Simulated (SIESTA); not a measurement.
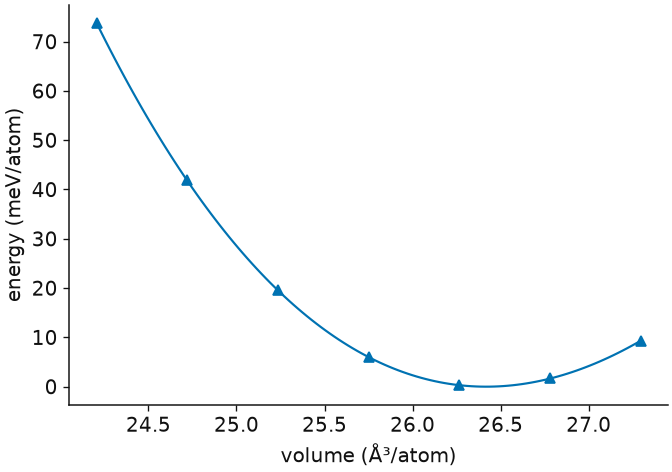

The plot gives the computed energy against volume for Te₂W, space group Pmn2_1 (No. 31).

Structure:
```
CELL_PARAMETERS angstrom
3.49600 0.00000 0.00000
0.00000 6.28200 0.00000
0.00000 0.00000 14.07000
ATOMIC_POSITIONS crystal
W 0.00000 0.90050 0.50000
W 0.50000 0.09950 0.00000
W 0.50000 0.54140 0.51490
W 0.00000 0.45860 0.01490
Te 0.50000 0.80020 0.36000
Te 0.00000 0.19980 0.86000
Te 0.00000 0.85170 0.11070
Te 0.50000 0.14830 0.61070
Te 0.50000 0.35590 0.15510
Te 0.00000 0.64410 0.65510
Te 0.00000 0.29410 0.40350
Te 0.50000 0.70590 0.90350
```

Calculation (SIESTA 5.4.2): DFT in numerical atomic orbitals with pseudopotentials, no spin polarisation; energies at scaled volumes of the given cell, shape and fractions fixed, counted from the fit's minimum, third-order Birch-Murnaghan fit. Level: PBE with D3(BJ).

```json
{"setting": "k mesh", "value": "8×5×2"}
{"setting": "occupations", "value": "Fermi–Dirac"}
{"setting": "smearing width", "value": "0.05 eV"}
{"setting": "potentials", "value": "PseudoDojo 0.4 standard NC"}
{"setting": "program settings", "value": "basis DZP, mesh cutoff 800 Ry"}
```

This calculation gives: equilibrium volume 26.42 Å³/atom and bulk modulus 109 GPa.

Now the level changes from PBE with D3(BJ) to BLYP with D3(BJ). How do these quantities change?

The equilibrium volume rises from 26.42 to 26.74 Å³/atom (+1.2 %) and the bulk modulus falls from 109 to 103 GPa (−5.5 %).

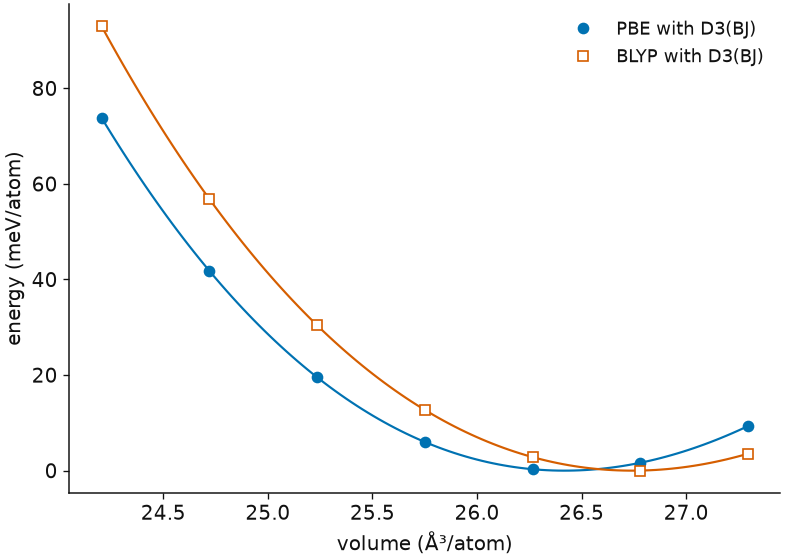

The two results together.

For both, limits of the calculation: short basis over semicore shells; shape and atomic fractions are frozen while scaling, which makes layered, chain and framework solids too stiff.

V0 and the bulk modulus come from third-order Birch–Murnaghan fits.

Wall time of the runs with 12 atoms in the input: BLYP+D3(BJ) single point (7 runs), 4.8 to 5.5 min each; PBE+D3(BJ) equation of state, 32 min; BLYP+D3(BJ) equation of state, 36 min. They ran on one thread of Arm Neoverse V1. Each time covers all that its run computed. The hosts were shared with other jobs.
